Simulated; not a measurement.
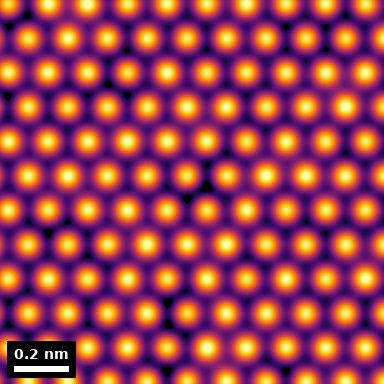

An image along [111] of one of the structures below (computed or model cells, partly hypothetical, each in its standard cell). The image is simulated as a sum over atoms of Z^1.6, blurred by a 0.87 Å probe (no channelling). The probe carries 25 % of its weight in a tail 2.5 times as wide. The display is stretched by a gamma of 0.65; percentages refer to the linear signal. The speckle of an amorphous layer was added.

A. Co
Space group Fm-3m (No. 225). a = 3.545 Å, b = 3.545 Å, c = 3.545 Å, α = 90.00°, β = 90.00°, γ = 90.00°
```csv
atom,site,symmetry,x,y,z
Co,4a,m-3m,0.0000,0.0000,0.0000
```

B. Co
Space group P6_3/mmc (No. 194). a = 2.533 Å, b = 2.533 Å, c = 4.083 Å, α = 90.00°, β = 90.00°, γ = 120.00°
| atom | site | symmetry | x | y | z |
| --- | --- | --- | --- | --- | --- |
| Co | 2c | -6m2 | 0.3333 | 0.6667 | 0.2500 |

C. Co
Space group Fd-3m:1 (No. 227). a = 4.973 Å, b = 4.973 Å, c = 4.973 Å, α = 90.00°, β = 90.00°, γ = 90.00°
```tsv
atom	site	symmetry	x	y	z
Co	8b	-43m	0.2500	0.2500	0.7500
```

D. Gd
Space group P6_3/mmc (No. 194). a = 3.541 Å, b = 3.541 Å, c = 5.649 Å, α = 90.00°, β = 90.00°, γ = 120.00°
| atom | site | symmetry | x | y | z |
| --- | --- | --- | --- | --- | --- |
| Gd | 2c | -6m2 | 0.3333 | 0.6667 | 0.2500 |

Q: Which structure was imaged?

A, Co. Along [111] the projected cells are A 1.45 × 1.45 Å, 120°; B 2.15 × 2.44 Å, 116°; C 2.03 × 2.03 Å, 120°; D 3.00 × 3.41 Å, 116°. The image repeats as A does.

Structure A: the end point of a relaxation with DFT, revPBE, plane waves (420 eV) with PAW, scalar-relativistic; the starting structure was generated, so it need not be a known form of this composition.

Time and hardware: 4 timed runs behind this took 4 to 51 s of wall time each, on 2 to 4 threads (processor not recorded). Among them: revPBE relaxation, 8.3 s on 2 threads. The program was a development build.
